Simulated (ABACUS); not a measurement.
System: GaBi, space group F-43m (No. 216).

Starting cell:
```
Bi Ga
1.0
     0.00000    3.18266    3.18266
     3.18266    0.00000    3.18266
     3.18266    3.18266    0.00000
Bi Ga
1 1
Cartesian
  0.0000 0.0000 0.0000
  4.7740 4.7740 4.7740
```

Method: DFT in plane waves or numerical atomic orbitals with pseudopotentials, no spin polarisation; energies at scaled volumes of the given cell, shape and fractions fixed, counted from the fit's minimum, third-order Birch-Murnaghan fit (ABACUS 3.10.1). Level: PBE.

```
         setting                                value
          k mesh                                7×7×7
     occupations                          Fermi–Dirac
  smearing width                              0.05 eV
      potentials  PseudoDojo NC SR 0.4.1 PBE standard
     wave cutoff                              1102 eV
  density cutoff                              4408 eV
program settings                             basis pw
```

Predict the energy and pressure against volume. The volume takes the values 30.30, 30.95, 31.59, 32.24, 32.88, 33.53, 34.17 Å³/atom.

A third-order Birch–Murnaghan fit gives V0 = 33.69 Å³/atom, B0 = 35.5 GPa and B′ = 4.5. The energy is 46.02 meV/atom at volume 30.30 Å³/atom and 0.73 meV/atom at 34.17 Å³/atom; the lowest computed point is at volume 33.53 Å³/atom (0.09 meV/atom), in a single well. The pressure falls from 4.79 GPa at volume 30.30 Å³/atom to −0.49 GPa at 34.17 Å³/atom, and changes sign near 33.69 Å³/atom.

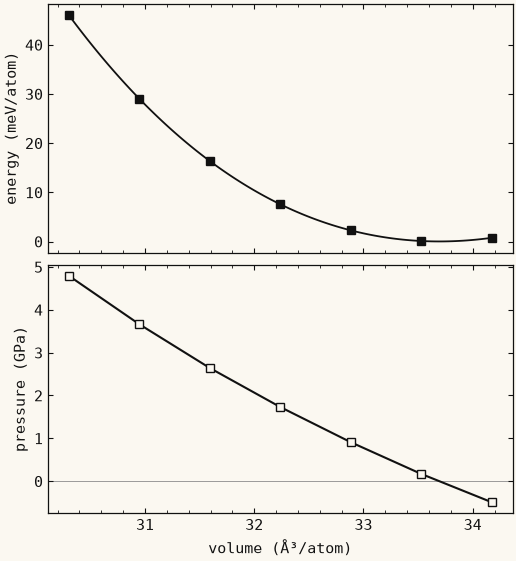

Caveats: spin-orbit coupling left out, heavy elements.

Run times: 8 timed runs behind this (PBE equation of state; inputs of 2 atoms) needed 5.4 to 43 s of wall time each (median 6.2 s), on 4 MPI ranks of AMD EPYC 9R14 (Zen 4). Launch command: `OMP_NUM_THREADS=1 mpirun -np 4 abacus > log`. The hosts were shared, so the times are rough.
